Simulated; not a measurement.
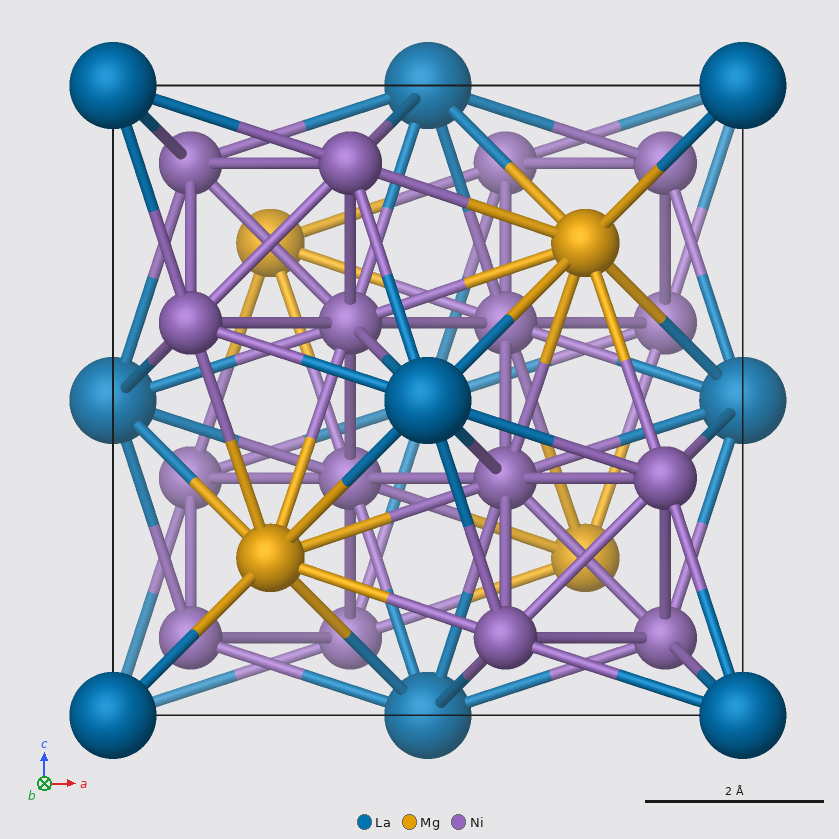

Shown here is a ball-and-stick view of the crystal, taken along the b axis. The conventional unit cell is outlined; an atom on or near a face, edge or corner is repeated at each equivalent position.

The cell is given by a = 7.097 Å, b = 7.097 Å, c = 7.097 Å, α = 90.00°, β = 90.00°, γ = 90.00°.

The composition is LaMgNi4.

What kind of lattice is this?

Answer. Face-centred cubic.

What lies around Ni?

Answer. Each Ni has six Ni, three La and three Mg (about 2.5 Å to Ni, 2.9 Å to La, 2.9 Å to Mg).

How far does the bonding extend?

Answer. The bonds build a three-dimensional framework.

The structure comes from a structure listed in the Materials Project. Earlier steps of the study, as a rule a relaxation of our own, may have changed the cell and positions, so they can lie some per cent off the listed ones. An electronic-structure calculation with the program was run on it.

The PBE single point behind this (6 atoms in its input) took 3.7 s of wall time on 8 threads of Arm Neoverse V1, with a peak memory of 0.56 GiB. The host was shared with other jobs. The program was a development build.
